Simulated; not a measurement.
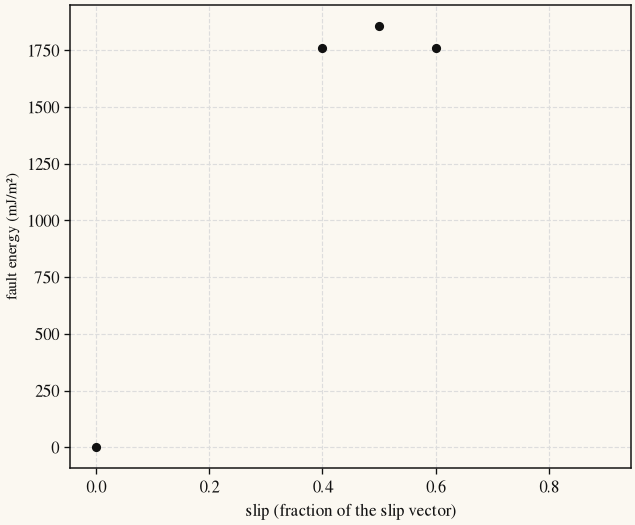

The picture above shows the fault energy against slip for S, space group P4_2/mnm (No. 136).

Starting cell:
```
CELL_PARAMETERS angstrom
0.00000 -5.47627 0.00000
0.00000 0.00000 -2.96025
10.95255 0.00000 0.00000
ATOMIC_POSITIONS crystal
S 0.12267 0.50000 0.31367
S 0.12267 0.50000 0.81367
S 0.87733 0.50000 0.93633
S 0.87733 0.50000 0.43633
S 0.37733 0.00000 0.06367
S 0.37733 0.00000 0.56367
S 0.62267 0.00000 0.18633
S 0.62267 0.00000 0.68633
```

How it was computed, with an electronic-structure code: rigid slide of a crystal across a plane by tilting cell vector c, one fault a cell, unrelaxed, by plane-wave density functional theory with PAW datasets, free energies less that of the undisturbed cell; scalar-relativistic. Level: PBE with D3(BJ), no spin polarisation.

- wave cutoff: 420 eV
- k mesh: 9×16×5
- occupations: Gaussian
- smearing width: 0.15 eV
- k shift: (0, 0, 0) (mesh steps)
- start: relaxed
- height of the cut: 0 (fraction of cell vector c)
- slip vector: (1, 0) (multiples of cell vectors a and b)

The points at slip 0.6, 0.7, 0.8 and 0.9 follow from computed ones by symmetry.

The points at slip 0.1, 0.2, 0.3, 0.7, 0.8 and 0.9 are left out of the plot. What values does the calculation give there?

```csv
slip (fraction of the slip vector),fault energy (mJ/m²)
0.1,98.9
0.2,580.6
0.3,1375.6
0.7,1375.6
0.8,580.6
0.9,98.9
```

Time and hardware: 6 of the runs behind this (PBE+D3(BJ) single point; inputs of 8 atoms) took 11 to 28 s of wall time each (median 26 s), on 2 threads of Intel Xeon Platinum 8581C (Emerald Rapids). Launch command: `dft run input.yaml --threads 2 --pin off --max-ram 5120MiB --backend cpu --events-out ev --progress --plain --runs-dir out`. The hosts were shared, so the times are rough. The program was a development build.
